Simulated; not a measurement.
## Geometry relaxation of BeCl2

- system: BeCl2 (Ibam, 6 atoms in the cell)
- method: DFT PBEsol, scalar-relativistic, plane waves, PAW, no spin polarisation

The structure derives from an entry of the Crystallography Open Database. Figures and captions count atoms from 1; the log counts them from 0 in places.

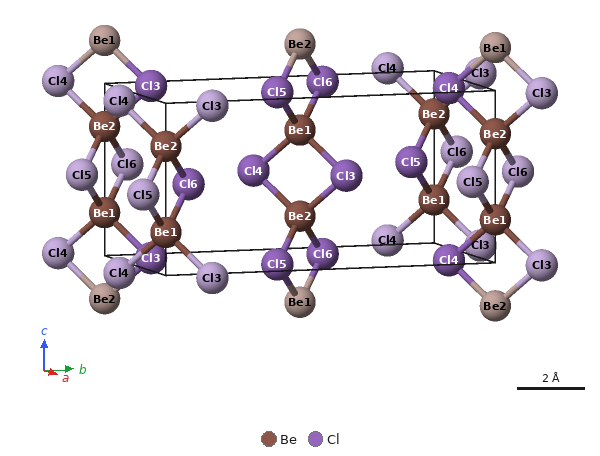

**Figure 1.** The input geometry (ball-and-stick view of the cell 2 times as large as that of the calculation, set on its symmetry axes, seen slightly off an axis; neighbours outside the cell are drawn fainter; atoms are numbered from 1 in the order of the input).

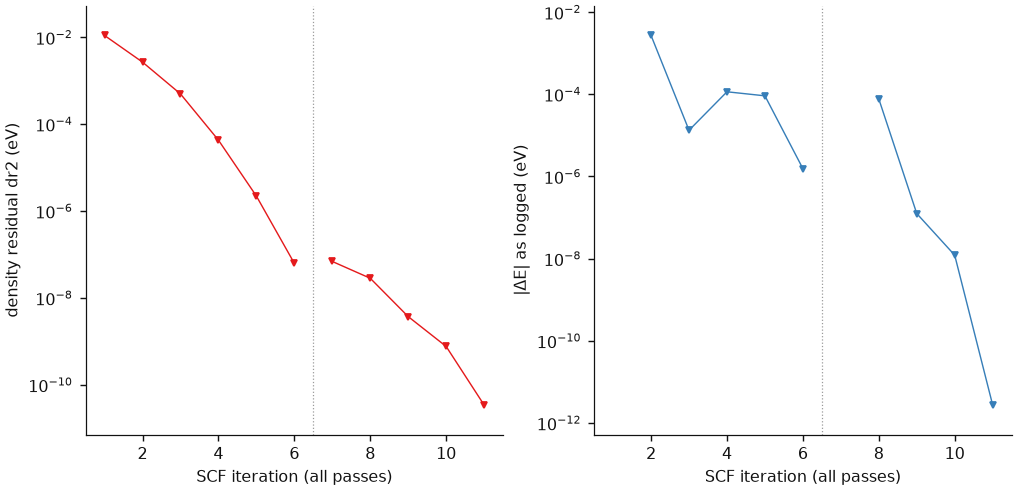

**Figure 2.** Convergence of the self-consistent field: density residual dr2 and size of the energy change against the SCF iteration. The dotted lines part the SCF passes of the relaxation: geometry steps, rejected trials and re-solves on a re-selected basis. The passes take 6 and 5 iterations.

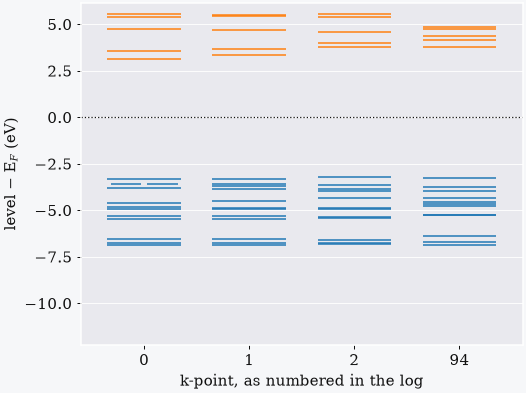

**Figure 3.** Kohn–Sham levels near the Fermi level (dotted) at the few k-points that the log prints; levels within 0.02 eV of each other stand side by side. Among these points the highest filled and lowest empty levels are 6.39 eV apart; the gap on the full mesh, 6.31 eV, has an edge at a point that isn't printed.

The input and output of the run follow.

## The input
```yaml
crystal:
  lattice:
    - [-2.8204103231, 5.226972756, 2.598855858]
    - [2.8204103231, -5.226972756, 2.598855858]
    - [2.8204103231, 5.226972756, -2.598855858]
  atoms:
    - { symbol: Be, position: [0.25, 0.25, 0.0] }
    - { symbol: Be, position: [0.75, 0.75, 0.0] }
    - { symbol: Cl, position: [0.1048909452, 0.1941055414, 0.2989964866] }
    - { symbol: Cl, position: [0.8951090548, 0.8058944586, 0.7010035134] }
    - { symbol: Cl, position: [0.3951090548, 0.6941055414, 0.0892145962] }
    - { symbol: Cl, position: [0.6048909452, 0.3058944586, 0.9107854038] }
basis:
  ecutwfc: 420
  ecutrho_ratio: 4
kpoints:
  mp_grid: { grid: [8, 8, 8] }
hamiltonian:
  xc: pbesol
scf:
  occupations: { method: gaussian, width: 0.05 }
output:
  forces: true
  stress: true
  eigenvalues: true
relax:
  f_tol: 0.01
  max_steps: 30
  cell: { stress_tol: 0.04 }
```

Launched with:
```bash
dft run input.yaml --threads 4 --pin off --max-ram 7168MiB --backend cpu --events-out ev --progress --plain --runs-dir out
```

## The program's output
```
Engine: dft, aarch64-unknown-linux-gnu
Pseudopotentials: kind: paw
Pseudopotential: Be, paw, valence charge 2, recommended cutoff 420 eV (normal), Be.paw
Pseudopotential: Cl, paw, valence charge 7, recommended cutoff 420 eV (normal), Cl.paw
Functional definition: PBEsol
  exchange = pbesol_x
  correlation = pbesol_c
Crystal: 6 atoms, lattice volume = 153.251 Å³
Basis set: ecut = 420 eV, 2997 PW (Γ), exchange–correlation on 90×90×90 points (8 copies of the dense FFT grid, shifted against one another)
Bands: 22, of which v1, the nominal top of the filled ones, is band 16 counted from 1 (15 counted from 0)
Symmetry: 8 space group operations
Space group: Ibam (ITA 72), of the structure as read, at distance tolerance 5.4e-5 Å
k-points: 95 of 512
Non-local potential: Be, projectors of the file, l = 0: 2, l = 1: 2, l = 2: 1
Non-local potential: Cl, projectors of the file, l = 0: 2, l = 1: 2, l = 2: 2
PAW form: soft (Blöchl's): semilocal exchange-correlation on the pseudo side does not see the compensation charge
PAW frozen core: Be, regenerated for the run's functional, and the local potential with it (the file was generated under x = pbe(κ = 0.804, μ = 0.2195149727645171), c = pbe(β = 0.06672455060314922))
PAW frozen core: Cl, regenerated for the run's functional, and the local potential with it (the file was generated under x = pbe(κ = 0.804, μ = 0.2195149727645171), c = pbe(β = 0.06672455060314922))
PAW one-centre angular grid: Be, 110 points (default); XC on 64 Gauss nodes
PAW one-centre angular grid: Cl, 110 points (default); XC on 64 Gauss nodes
Initial density: superposition of atomic densities (neutral atoms: chi_scale 0, normalization atom), corrected by the library's trained network
Initial wavefunctions: pseudopotential atomic-orbital guess
Functional: x = pbesol(κ = 0.804, μ = 0.12345679012345678), c = pbesol(β = 0.046)
SCF iter   1: F=—  HF=-4432.448212 eV  |F-HF|=—  |Δ(HF+E_count)|=         —  Δρ=2.46e-3  dr2=1.10e-2  ethr=1.77e-3  ⟨swp⟩=9.1  Hψ=13645  notcnv=0
preconditioner: auto → Resta (q_TF=auto, 2.101 Å⁻¹)  ε∞=2.7  [insulator: Δε(μ)=6.275 eV  Ē_g=12.828 eV  σ=0.050 eV  W_gap=1.00  n_scr=22 (ndim 8)  ℏωp=17.0 eV  f_vac=0.155  D(μ)=0.00/eV (n_scr^D=0)  ε∞_Penn≈2.7]
SCF iter   2: F=—  HF=-4432.445507 eV  |F-HF|=—  |Δ(HF+E_count)|=   2.70e-3  Δρ=1.19e-3  dr2=2.68e-3  ethr=3.45e-5  ⟨swp⟩=2.5  Hψ=4373  notcnv=0  defer=13
SCF iter   3: F=—  HF=-4432.445520 eV  |F-HF|=—  |Δ(HF+E_count)|=   1.33e-5  Δρ=4.21e-4  dr2=4.97e-4  ethr=8.36e-6  ⟨swp⟩=2.0  Hψ=3105  notcnv=0  defer=13
SCF iter   4: F=—  HF=-4432.445405 eV  |F-HF|=—  |Δ(HF+E_count)|=   1.15e-4  Δρ=1.58e-4  dr2=4.29e-5  ethr=1.55e-6  ⟨swp⟩=2.0  Hψ=2768  notcnv=0  defer=13
SCF iter   5: F=—  HF=-4432.445497 eV  |F-HF|=—  |Δ(HF+E_count)|=   9.17e-5  Δρ=2.74e-5  dr2=2.21e-6  ethr=1.34e-7  ⟨swp⟩=2.0  Hψ=3070  notcnv=0  defer=13
SCF iter   6: F=-4432.445499 eV  HF=-4432.445498 eV  |F-HF|=2.64e-7  |Δ(HF+E_count)|=   1.55e-6  Δρ=5.90e-6  dr2=6.25e-8  ethr=3.13e-10  ⟨swp⟩=8.7  Hψ=10860  notcnv=0
SCF 1 converged in 6 iterations: F = -4432.445499 eV  dr2 = 6.25e-8
  greatest PAW one-centre occupation: 0.905 electrons in one spin orbital (limit 2), on the Cl atom at site 5 (counted from 0), in its partial waves of l = 0
relax step   1: F+E_penalty+E_count = -4432.44549872 eV  Δ(F+E_penalty+E_count) = +0.000e0 eV  max|allowed force component| = 9.670e-5 eV/Å  Δτ_max = 0.0000 Å  P = +0.012 GPa  Ω = 153.251 Å³  (6 SCF iters, dr2 threshold 1.00e-7 eV, accepted)
Initial density: handed on by an earlier stage of this run
Initial wavefunctions: pseudopotential atomic-orbital guess (no wavefunctions were taken with the density)
iter 1 solved again at ethr=5.62e-6 eV; its pass at ethr=3.10e-3 eV (dr2=1.80e-3 eV) is discarded
SCF iter   1: F=—  HF=-4432.445421 eV  |F-HF|=—  |Δ(HF+E_count)|=         —  Δρ=6.31e-6  dr2=6.89e-8  ethr=5.62e-6  ⟨swp⟩=2.5  Hψ=17778  notcnv=0
eigensolver tolerance schedule: the retry pair's looser diagonalisation over-reported the residual by 26081.85 of it (diagonalisation noise at an unbounded share of the residual, at the tolerance the schedule requests for it); recorded, not acted on — ethr = c·dr2/N_el stays at c = 1.0e-1
preconditioner: auto → Resta (q_TF=auto, 2.101 Å⁻¹)  ε∞=2.7  [insulator: Δε(μ)=6.312 eV  Ē_g=12.862 eV  σ=0.050 eV  W_gap=1.00  n_scr=22 (ndim 8)  ℏωp=17.0 eV  f_vac=0.148  D(μ)=0.00/eV (n_scr^D=0)  ε∞_Penn≈2.7]
SCF iter   2: F=—  HF=-4432.445499 eV  |F-HF|=—  |Δ(HF+E_count)|=   7.72e-5  Δρ=4.10e-6  dr2=2.83e-8  ethr=2.15e-10  ⟨swp⟩=3.0  Hψ=4900  notcnv=0
SCF iter   3: F=—  HF=-4432.445499 eV  |F-HF|=—  |Δ(HF+E_count)|=   1.25e-7  Δρ=1.55e-6  dr2=3.71e-9  ethr=8.85e-11  ⟨swp⟩=2.0  Hψ=3486  notcnv=0
SCF iter   4: F=—  HF=-4432.445499 eV  |F-HF|=—  |Δ(HF+E_count)|=   1.21e-8  Δρ=1.05e-6  dr2=7.62e-10  ethr=1.16e-11  ⟨swp⟩=2.0  Hψ=3458  notcnv=0
SCF iter   5: F=-4432.445499 eV  HF=-4432.445499 eV  |F-HF|=0.00e0  |Δ(HF+E_count)|=  2.73e-12  Δρ=2.10e-7  dr2=3.42e-11  ethr=1.00e-12  ⟨swp⟩=4.1  Hψ=10519  notcnv=0
SCF 2 converged in 5 iterations: F = -4432.445499 eV  dr2 = 3.42e-11
relax step   2: F+E_penalty+E_count = -4432.44549875 eV  Δ(F+E_penalty+E_count) = -3.569e-8 eV  max|allowed force component| = 8.241e-5 eV/Å  Δτ_max = 0.0000 Å  P = +0.012 GPa  Ω = 153.251 Å³  stress off target by 1.98e-2 GPa  SCF on the basis re-selected at this cell (its energy is not comparable with the rows above)  (5 SCF iters)
basis re-selected at this cell: Δ(F+E_penalty+E_count) = -3.569e-8 eV, ΔP = +0.000 GPa vs the last step (what re-selecting the basis moved, of the pressure what is left beyond the Pulay correction that the steps carried, after the strain that the cell walked since its last selection, with what the two solves' SCF thresholds leave and, on support functions, any second-order correction that the steps lacked; it is no measure of the basis error at this ecutwfc). This SCF's stress stands 1.98e-2 GPa from its target on what of the cell is left free (relax.cell.stress_tol is 4.00e-2 GPa) and its largest allowed force component is 8.24e-5 eV/Å (relax.f_tol is 1.00e-2 eV/Å): within both
SCF converged after 5 iterations
Free energy (F): -4432.445499 eV
Harris-Foulkes:  -4432.445499 eV  (|F-HF|=0.00e0)
Internal energy: -4432.445499 eV  (E = F + TS)
E sigma→0 (E₀):  -4432.445499 eV
Fermi energy:    2.448897 eV
--- Per-component energies (eV) ---
  E_band       = -173.493577
  E_kinetic    = 682.906928
  E_local      = -1366.002574  (includes V_loc(G=0)·N_el)
  E_nonlocal   = 124.825891
  E_hartree    = 450.637294
  E_xc         = -461.308093
  E_vxc        = -524.633376  (∫ρ·V_xc dr)
  E_paw        = -2681.634373  (= ΣΔE_a)
  E_vpaw       = 8.134603  (= ΣTr[D̂ρ^β])
  E_aug_tail   = 0.000369  (compensation charges beyond the density's cutoff)
  E_ewald      = -1182.203732
  E_core_change = 0.332791  (= ΣΔE_core)
  E_smearing   = -0.000000  (= −TS)
  E_closure    = -0.000000  (closes the sum)
  Σ components = -4432.445499   (vs F -4432.445499, Δ=0.00e0)
--- Forces (eV/Å), atoms counted from 1 ---
  atom   1  Be    -0.00000000     0.00000000     0.00000000
  atom   2  Be     0.00000000    -0.00000000     0.00000000
  atom   3  Cl    -0.00000787    -0.00008241     0.00000000
  atom   4  Cl     0.00000787     0.00008241     0.00000000
  atom   5  Cl    -0.00000787     0.00008241     0.00000000
  atom   6  Cl     0.00000787    -0.00008241     0.00000000
  max |Σ_I F_I| component: 1.52e-18 eV/Å
--- Stress (GPa, compression-positive) ---
        0.019810       0.000000      -0.000000
        0.000000       0.014279      -0.000000
       -0.000000      -0.000000       0.002850
  P = ⅓ Tr σ = 0.0123 GPa (0.123 kbar)
--- Band table (eV; the first three rows and the last of 95) ---
  k-point 0: bands = ["-14.8727", "-14.0280", "-13.7961", "-13.7876", "-4.4261", "-4.2861", "-4.1098", "-3.0230", "-2.8719", "-2.4680", "-2.3731", "-2.1343", "-1.3625", "-1.1387", "-1.1294", "-0.8882", "5.6045", "6.0306", "7.2074", "7.8165", "7.9975", "8.6578"]
  k-point 1: bands = ["-14.8620", "-14.0279", "-13.8060", "-13.7926", "-4.4015", "-4.2855", "-4.1182", "-3.0030", "-2.8827", "-2.4597", "-2.4137", "-2.0477", "-1.3810", "-1.2464", "-1.1552", "-0.8533", "5.7932", "6.1424", "7.1463", "7.8798", "7.9390", "8.6641"]
  k-point 2: bands = ["-14.8351", "-14.0271", "-13.8339", "-13.8019", "-4.3444", "-4.2834", "-4.1288", "-2.9716", "-2.8902", "-2.4827", "-2.4042", "-1.8983", "-1.5029", "-1.4278", "-1.2064", "-0.7858", "6.2511", "6.4702", "7.0145", "7.8461", "7.9843", "8.6924"]
  k-point 94: bands = ["-14.7980", "-14.0231", "-13.8874", "-13.8113", "-4.4166", "-4.2289", "-3.9433", "-2.8156", "-2.7785", "-2.3006", "-2.2275", "-2.0963", "-1.8784", "-1.4991", "-1.3220", "-0.8267", "6.2034", "6.6245", "6.8146", "7.1867", "7.2907", "8.6533"]
--- Relaxed structure (1 steps of the walk, 1 accepted, 1 SCFs on fresh bases) ---
  F+E_penalty+E_count = -4432.44549875 eV   max|allowed force component| = 8.241e-5 eV/Å   (the final SCF, on the basis selected at the relaxed cell)
  cell:  # Å, volume = 153.2515 Å³
    - [-2.8204103231, 5.226972756, 2.598855858]
    - [2.8204103231, -5.226972756, 2.598855858]
    - [2.8204103231, 5.226972756, -2.598855858]
  atoms:
    - { symbol: Be, position: [0.25, 0.25, 0.0] }
    - { symbol: Be, position: [0.75, 0.75, 0.0] }
    - { symbol: Cl, position: [0.10489094520000003, 0.1941055414, 0.2989964866] }
    - { symbol: Cl, position: [0.8951090548000002, 0.8058944586000001, 0.7010035134000001] }
    - { symbol: Cl, position: [0.39510905480000014, 0.6941055414000001, 0.08921459620000002] }
    - { symbol: Cl, position: [0.6048909452000001, 0.3058944586, 0.9107854038000001] }
```

## Trajectory as extended XYZ (Å, eV, eV/Å), 2 frames, from step=1 to step=2
```
6
Lattice="-2.8204 5.2270 2.5989 2.8204 -5.2270 2.5989 2.8204 5.2270 -2.5989" Properties=species:S:1:pos:R:3:forces:R:3 step=1 energy=-4432.44550 pressure_GPa=0.01
Be    0.0000    0.0000    1.2994    0.0000   0.0000   0.0000
Be    0.0000    0.0000    3.8983    0.0000   0.0000   0.0000
Cl    1.0949    1.0965    0.0000    0.0000  -0.0001   0.0000
Cl    1.7255    4.1304    2.5989    0.0000   0.0001   0.0000
Cl    1.0949   -1.0965    2.5989    0.0000   0.0001   0.0000
Cl    1.7255    6.3235    0.0000    0.0000  -0.0001   0.0000
6
Lattice="-2.8204 5.2270 2.5989 2.8204 -5.2270 2.5989 2.8204 5.2270 -2.5989" Properties=species:S:1:pos:R:3:forces:R:3 step=2 energy=-4432.44550 pressure_GPa=0.01
Be    0.0000    0.0000    1.2994    0.0000   0.0000   0.0000
Be    0.0000    0.0000    3.8983    0.0000   0.0000   0.0000
Cl    1.0949    1.0965    0.0000    0.0000  -0.0001   0.0000
Cl    1.7255    4.1304    2.5989    0.0000   0.0001   0.0000
Cl    1.0949   -1.0965    2.5989    0.0000   0.0001   0.0000
Cl    1.7255    6.3235    0.0000    0.0000  -0.0001   0.0000
```

## Results in brief

```tsv
quantity	value
outcome	converged
space group (tolerance 0.01 Å)	Ibam (72)
electrons treated	32
free energy	−4432.4455 eV
Fermi energy	2.449 eV
gap on the k-point mesh	6.31 eV
pressure	0.01 GPa
final volume	153.25 Å³
largest force (length of the vector) at the end	under 0.001 eV/Å
final cell	a = 6.483 Å, b = 6.483 Å, c = 6.483 Å, α = 128.42°, β = 72.54°, γ = 132.73°
hardware	4 threads of Arm Neoverse N1, 54 GiB of memory available, shared host
wall time	21 s (CPU time 82 s)
peak memory	0.63 GiB
```
